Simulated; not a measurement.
# HfTe$_{2}$: single-point calculation

System: HfTe$_{2}$ (slab, 6 atoms in the cell).
Method: DFT PBE+D3(BJ), scalar-relativistic, plane waves, PAW, PAW set soft_1, no spin polarisation.

The structure derives from a Materials Project entry. Figures and captions count atoms from 1; the log counts them from 0 in places.

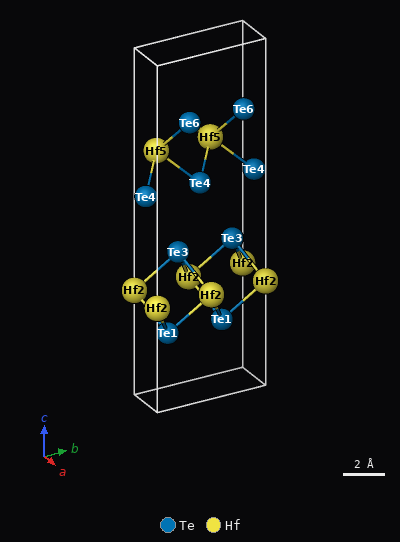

The structure as given in the input (ball-and-stick view of the 1 × 2 repeat of the cell, with the vacuum cut short, seen slightly off an axis; atoms are numbered from 1 in the order of the input). Near neighbours in the crystal (not all of them lie inside the picture): Te has 3 Hf at 2.88 Å; Hf has 6 Te at 2.88 Å.

Key numbers

| quantity | value |
| --- | --- |
| outcome | converged |
| electrons treated | 116 |
| free energy | −59371.6216 eV |
| work function, top face | 4.77 eV |
| work function, bottom face | 4.77 eV |
| Fermi energy | 3.875 eV |
| gap on the k-point mesh | none (metallic) |
| work function (upper face) | 4.77 eV |
| largest force (length of the vector) | 0.167 eV/Å |
| hardware | 1 thread of Arm Neoverse V1, 24 GiB of memory available, shared host |
| wall time | 63 s |
| peak memory | 0.72 GiB |

Remarks

Spin–orbit coupling is left out, which matters for Hf.

Input
```yaml
crystal:
  lattice:
    - [3.9029809536, 0.0, 0.0]
    - [-1.9514904768, 3.3800806563, 0.0]
    - [0.0, 0.0, 24.6851090988]
  atoms:
    - { symbol: Te, position: [0.6666666667, 0.3333333333, 0.1822961358] }
    - { symbol: Hf, position: [0.0, 0.0, 0.2550637815] }
    - { symbol: Te, position: [0.3333333333, 0.6666666667, 0.3278314273] }
    - { symbol: Te, position: [0.5, 1.0, 0.466781593] }
    - { symbol: Hf, position: [1.1666666667, 1.3333333333, 0.5395492388] }
    - { symbol: Te, position: [0.8333333333, 0.6666666667, 0.6123168846] }
basis:
  ecutwfc: 420
kpoints:
  mp_grid: { grid: [9, 9, 1] }
hamiltonian:
  xc: pbe
  pseudopotentials: { kind: paw, paw: { folder: soft_1 } }
  dispersion: d3bj
scf:
  occupations: { method: gaussian, width: 0.1 }
output:
  forces: true
  eigenvalues: true
efield:
  axis: 3
  dipole_correction: true
  ramp_width: 0.04
```

Command:
```bash
dft run input.yaml --threads 1 --pin off --max-ram 3072MiB --backend cpu --events-out ev --progress --plain --runs-dir out
```

What the program printed
```
Engine: dft, aarch64-unknown-linux-gnu
Pseudopotentials: kind: paw
Pseudopotential: Te, paw, valence charge 16, recommended cutoff 420 eV (normal), [file]
Pseudopotential: Hf, paw, valence charge 26, recommended cutoff 420 eV (normal), [file]
Functional definition: PBE
  parameter kappa = 0.804
  parameter beta = 0.06672455060314922
  exchange = pbe_x(kappa = kappa, mu = beta*pi^2/3)
  correlation = pbe_c(beta = beta)
Crystal: 6 atoms, lattice volume = 325.656 Å³
Basis set: ecut = 420 eV, 6455 PW (Γ), exchange–correlation on 54×54×360 points (8 copies of the dense FFT grid, shifted against one another)
Bands: 70, of which v1, the nominal top of the filled ones, is band 58 counted from 1 (57 counted from 0)
Symmetry: 2 space group operations
Space group: Cm (ITA 8), of the structure as read, at distance tolerance 6.9e-5 Å
k-points: 25 of 81 (time reversal used)
Non-local potential: Te, projectors of the file, l = 0: 2, l = 1: 2, l = 2: 2, l = 3: 1
Non-local potential: Hf, projectors of the file, l = 0: 3, l = 1: 2, l = 2: 2, l = 3: 3
PAW form: soft (Blöchl's): semilocal exchange-correlation on the pseudo side does not see the compensation charge
PAW one-centre angular grid: Te, 590 points (default); XC on 64 Gauss nodes
PAW one-centre angular grid: Hf, 590 points (default); XC on 64 Gauss nodes
Initial density: superposition of atomic densities (neutral atoms: chi_scale 0, normalization atom)
Initial wavefunctions: pseudopotential atomic-orbital guess
Functional: x = pbe(κ = 0.804, μ = 0.2195149727645171), c = pbe(β = 0.06672455060314922)
iter 1 solved again at ethr=1.79e-3 eV; its pass at ethr=3.10e-3 eV (dr2=2.07e0 eV) is discarded
SCF iter   1: F=—  HF=-59372.098250 eV  |F-HF|=—  |Δ(HF+E_count)|=         —  Δρ=2.12e-2  dr2=2.07e0  ethr=1.79e-3  p=0.000 e·Å  D=1.65e-8 V/Å  ΔV_dip=-0.00 eV  dr2_dipole=3.71e-5  V_vac-E_F(+/−)=5.59/5.59 eV  ⟨swp⟩=1.2  Hψ=9046  notcnv=0
efield: sawtooth ramp at fractional position 0.8773 (placed from the atoms, in the widest stretch of the axis that holds none; the zero of the levels goes with the place), width 0.0400; the density the first Hamiltonian is built on has a dipole p = 0.000 e·Å; the dipole correction subtracts the counter field D = 1.65e-8 V/Å, which shifts the + side's vacuum level by -0.00 eV against the − side's; the planar-averaged density in the ramp window peaks in size at 7.5e-7 e/Å³
preconditioner: auto → LDOS  [insulator: Δε(μ)=0.168 eV  Ē_g=11.164 eV  σ=0.100 eV  W_gap=0.61  n_scr=84 (ndim 8)  ℏωp=15.9 eV  f_vac=0.438  D(μ)=0.93/eV (n_scr^D=4)  ε∞_Penn≈3.0  β→1.0]
SCF iter   2: F=—  HF=-59372.164466 eV  |F-HF|=—  |Δ(HF+E_count)|=   6.62e-2  Δρ=1.61e-2  dr2=1.43e0  ethr=1.78e-3  p=0.001 e·Å  D=7.27e-4 V/Å  ΔV_dip=-0.02 eV  dr2_dipole=6.96e-4  V_vac-E_F(+/−)=4.16/4.17 eV  ⟨swp⟩=3.8  Hψ=5153  notcnv=0  defer=105
SCF iter   3: F=—  HF=-59371.660360 eV  |F-HF|=—  |Δ(HF+E_count)|=   5.04e-1  Δρ=4.36e-3  dr2=8.30e-2  ethr=1.23e-3  p=0.000 e·Å  D=1.81e-4 V/Å  ΔV_dip=-0.00 eV  dr2_dipole=1.17e-5  V_vac-E_F(+/−)=4.85/4.85 eV  ⟨swp⟩=3.0  Hψ=3481  notcnv=0  defer=125
SCF iter   4: F=—  HF=-59371.625152 eV  |F-HF|=—  |Δ(HF+E_count)|=   3.52e-2  Δρ=1.62e-3  dr2=1.59e-2  ethr=7.16e-5  p=0.000 e·Å  D=2.66e-4 V/Å  ΔV_dip=-0.01 eV  dr2_dipole=2.40e-6  V_vac-E_F(+/−)=4.83/4.84 eV  ⟨swp⟩=2.0  Hψ=3304  notcnv=0  defer=147
SCF iter   5: F=—  HF=-59371.621368 eV  |F-HF|=—  |Δ(HF+E_count)|=   3.78e-3  Δρ=4.26e-4  dr2=6.51e-4  ethr=1.37e-5  p=0.000 e·Å  D=2.34e-4 V/Å  ΔV_dip=-0.01 eV  dr2_dipole=9.22e-10  V_vac-E_F(+/−)=4.76/4.77 eV  ⟨swp⟩=2.0  Hψ=2782  notcnv=0  defer=147
SCF iter   6: F=—  HF=-59371.621565 eV  |F-HF|=—  |Δ(HF+E_count)|=   1.98e-4  Δρ=1.23e-4  dr2=2.86e-5  ethr=5.61e-7  p=0.000 e·Å  D=2.72e-4 V/Å  ΔV_dip=-0.01 eV  dr2_dipole=3.16e-9  V_vac-E_F(+/−)=4.77/4.77 eV  ⟨swp⟩=2.3  Hψ=2342  notcnv=0  defer=147
SCF iter   7: F=—  HF=-59371.621620 eV  |F-HF|=—  |Δ(HF+E_count)|=   5.48e-5  Δρ=4.24e-5  dr2=2.20e-6  ethr=2.46e-8  p=0.000 e·Å  D=2.50e-4 V/Å  ΔV_dip=-0.01 eV  dr2_dipole=1.03e-8  V_vac-E_F(+/−)=4.77/4.77 eV  ⟨swp⟩=2.0  Hψ=2959  notcnv=0  defer=147
SCF iter   8: F=—  HF=-59371.621627 eV  |F-HF|=—  |Δ(HF+E_count)|=   6.46e-6  Δρ=9.38e-6  dr2=4.74e-7  ethr=1.90e-9  p=0.000 e·Å  D=2.70e-4 V/Å  ΔV_dip=-0.01 eV  dr2_dipole=1.15e-8  V_vac-E_F(+/−)=4.77/4.77 eV  ⟨swp⟩=2.0  Hψ=3004  notcnv=0  defer=147
SCF iter   9: F=-59371.621627 eV  HF=-59371.621627 eV  |F-HF|=5.47e-9  |Δ(HF+E_count)|=   7.83e-9  Δρ=2.15e-6  dr2=3.11e-8  ethr=8.62e-11  p=0.000 e·Å  D=2.54e-4 V/Å  ΔV_dip=-0.01 eV  dr2_dipole=4.07e-10  V_vac-E_F(+/−)=4.77/4.77 eV  ⟨swp⟩=12.9  Hψ=10439  notcnv=0
SCF 1 converged in 9 iterations: F = -59371.621627 eV  dr2 = 3.11e-8
  greatest PAW one-centre occupation: 0.998 electrons in one spin orbital (limit 2), on the Hf atom at site 1 (counted from 0), in its partial waves of l = 0
```

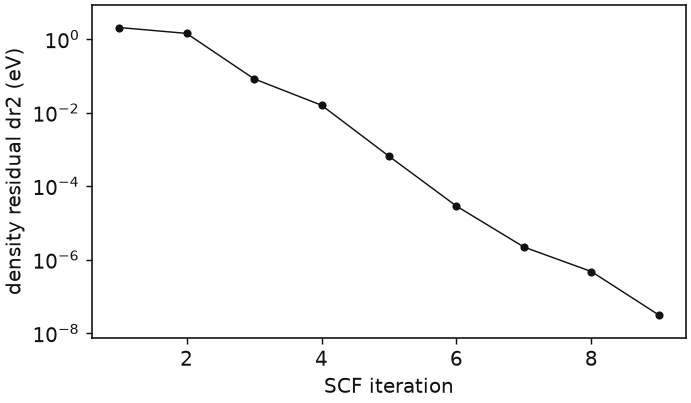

Convergence of the self-consistent field: density residual dr2 against the SCF iteration. The residual falls at every step.

```
SCF converged after 9 iterations
Free energy (F): -59371.621627 eV
Harris-Foulkes:  -59371.621627 eV  (|F-HF|=5.47e-9)
Internal energy: -59371.610676 eV  (E = F + TS)
E sigma→0 (E₀):  -59371.616152 eV
Entropy (-TS):   -0.010950 eV (-1.825 meV/atom)
Fermi energy:    3.875492 eV
Dipole field:    D = 0.000275 V/Å  (p = 0.000495 e·Å, saw-weighted, corrected)
Work function:   Φ+ = 4.7652 eV   Φ− = 4.7720 eV
Levels:          The Fermi level and band energies are counted from a zero that moves with the ramp; work functions are not
--- Per-component energies (eV) ---
  E_band       = -2137.119316
  E_kinetic    = 1500.638663
  E_local      = -107659.132308  (includes V_loc(G=0)·N_el)
  E_nonlocal   = 386.188852
  E_hartree    = 53128.783252
  E_xc         = -1020.035123
  E_vxc        = -913.754790  (∫ρ·V_xc dr)
  E_paw        = -34083.800173  (= ΣΔE_a)
  E_vpaw       = -1708.583215  (= ΣTr[D̂ρ^β])
  E_aug_tail   = 0.000520  (compensation charges beyond the density's cutoff)
  E_efield     = 0.000000  (sawtooth field / dipole correction)
  E_vefield    = 0.000000  (∫n·V_field dr)
  E_ewald      = 28377.914865
  E_disp       = -2.169223  (pairwise vdW)
  E_smearing   = -0.010950  (= −TS)
  E_closure    = -0.000000  (closes the sum)
  Σ components = -59371.621627   (vs F -59371.621627, Δ=0.00e0)
--- Forces (eV/Å), atoms counted from 1 ---
  atom   1  Te     0.00000000    -0.00456215     0.00808142
  atom   2  Hf     0.00000000    -0.02636907     0.09085513
  atom   3  Te     0.00000000    -0.06882408    -0.15170371
  atom   4  Te     0.00000000     0.06524395     0.14156149
  atom   5  Hf     0.00000000     0.03029105    -0.07204545
  atom   6  Te     0.00000000     0.00422006    -0.01675247
  max |Σ_I F_I| component: 3.60e-6 eV/Å
--- Band table (eV; the first three rows and the last of 25) ---
  k-point 0: bands = ["-58.9317", "-58.9314", "-32.5137", "-32.5129", "-32.5073", "-32.5052", "-32.4977", "-32.4957", "-32.4917", "-32.4907", "-32.4883", "-32.4862", "-32.4333", "-32.4330", "-32.4296", "-32.4291", "-32.4118", "-32.4108", "-32.4076", "-32.4069", "-32.3998", "-32.3957", "-27.5205", "-27.5196", "-27.5122", "-27.5119", "-27.5101", "-27.5078", "-8.9000", "-8.8992", "-8.8751", "-8.8745", "-8.8744", "-8.8739", "-8.8603", "-8.8602", "-8.8601", "-8.8600", "-8.8557", "-8.8554", "-8.8552", "-8.8547", "-8.2394", "-8.0796", "-7.2592", "-7.0475", "-1.0975", "-0.4166", "1.8383", "1.9743", "1.9900", "1.9947", "2.0005", "3.0092", "4.3434", "4.3643", "4.3970", "4.4349", "4.7382", "4.9165", "4.9166", "4.9198", "4.9207", "5.1803", "7.8320", "8.0190", "8.0449", "8.0876", "8.1122", "8.1640"]
  k-point 1: bands = ["-58.9314", "-58.9312", "-32.5134", "-32.5130", "-32.5074", "-32.5048", "-32.4979", "-32.4955", "-32.4914", "-32.4904", "-32.4882", "-32.4860", "-32.4334", "-32.4323", "-32.4292", "-32.4290", "-32.4118", "-32.4110", "-32.4078", "-32.4069", "-32.3995", "-32.3953", "-27.5220", "-27.5188", "-27.5166", "-27.5165", "-27.5143", "-27.5123", "-8.8982", "-8.8974", "-8.8758", "-8.8752", "-8.8734", "-8.8728", "-8.8619", "-8.8615", "-8.8599", "-8.8597", "-8.8576", "-8.8571", "-8.8556", "-8.8553", "-8.1055", "-7.9445", "-7.2030", "-7.0014", "-0.9421", "-0.2709", "1.2475", "1.5563", "2.0027", "2.0387", "2.4007", "3.0402", "3.2026", "3.2847", "3.7717", "3.8552", "4.7021", "4.8690", "5.3634", "5.4645", "5.5039", "5.7440", "7.3479", "7.5301", "7.8803", "8.0674", "8.2091", "8.4304"]
  k-point 2: bands = ["-58.9309", "-58.9306", "-32.5134", "-32.5126", "-32.5076", "-32.5039", "-32.4983", "-32.4948", "-32.4908", "-32.4897", "-32.4881", "-32.4852", "-32.4335", "-32.4308", "-32.4293", "-32.4275", "-32.4117", "-32.4116", "-32.4084", "-32.4069", "-32.3985", "-32.3944", "-27.5470", "-27.5429", "-27.5197", "-27.5176", "-27.5100", "-27.5092", "-8.8940", "-8.8935", "-8.8789", "-8.8784", "-8.8710", "-8.8702", "-8.8641", "-8.8632", "-8.8604", "-8.8601", "-8.8593", "-8.8592", "-8.8548", "-8.8547", "-7.7405", "-7.5757", "-7.0486", "-6.8773", "-0.5357", "0.0573", "0.6273", "0.9116", "1.5225", "1.6022", "2.0133", "2.0728", "2.5152", "3.1279", "3.1971", "3.2923", "4.3520", "4.4763", "5.7390", "5.9708", "6.0373", "6.1484", "7.1151", "7.5091", "7.8254", "8.0474", "8.7904", "8.9599"]
  k-point 24: bands = ["-58.9299", "-58.9297", "-32.5141", "-32.5112", "-32.5061", "-32.5054", "-32.4961", "-32.4953", "-32.4910", "-32.4901", "-32.4863", "-32.4830", "-32.4323", "-32.4297", "-32.4290", "-32.4255", "-32.4132", "-32.4109", "-32.4085", "-32.4076", "-32.3971", "-32.3929", "-27.5765", "-27.5744", "-27.5397", "-27.5355", "-27.4981", "-27.4972", "-8.8885", "-8.8880", "-8.8842", "-8.8836", "-8.8695", "-8.8687", "-8.8625", "-8.8624", "-8.8623", "-8.8617", "-8.8597", "-8.8595", "-8.8537", "-8.8533", "-7.0537", "-6.8441", "-6.7362", "-6.6311", "-0.3013", "-0.1871", "0.0518", "0.3459", "0.7469", "1.2969", "1.3709", "1.4181", "1.5651", "1.7422", "2.1775", "2.5869", "5.1544", "5.3019", "5.4020", "5.7128", "6.5951", "6.6296", "6.9178", "7.2688", "8.3265", "8.7006", "8.9551", "9.2234"]
```

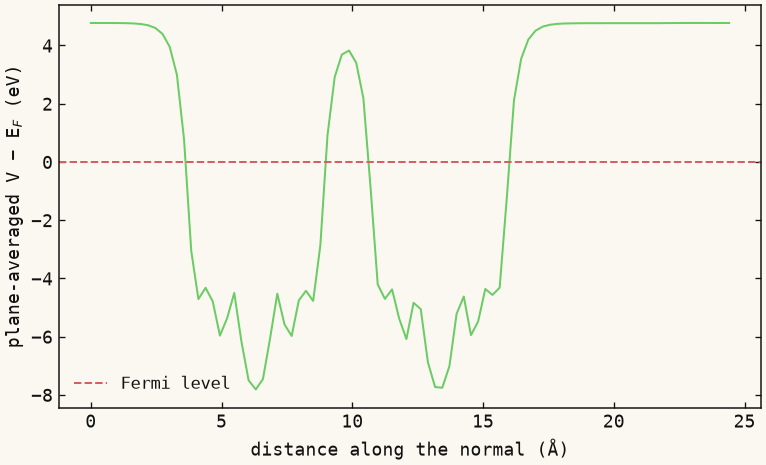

Plane average of the electrostatic potential energy of an electron across the cell, from the Fermi level. The vacuum level lies 4.77 eV above the Fermi level.

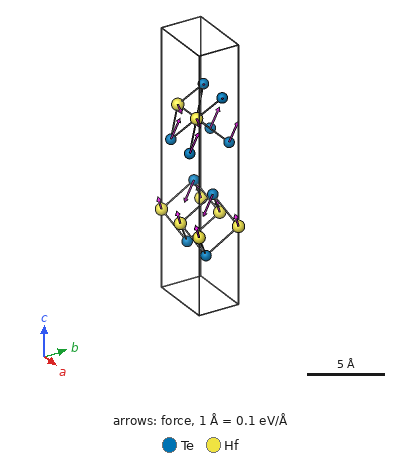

Forces on the atoms as pink arrows (ball-and-stick view of the 2 × 1 repeat of the cell, with the vacuum cut short, seen slightly off an axis); the smallest are left out. The largest act on Te3 (0.17 eV/Å); Te4 (0.16 eV/Å); Hf2 (0.09 eV/Å); Hf5 (0.08 eV/Å). Atoms are counted from 1 in the order of the input and aren't labelled in the picture. The geometry is not a stationary point of this energy.
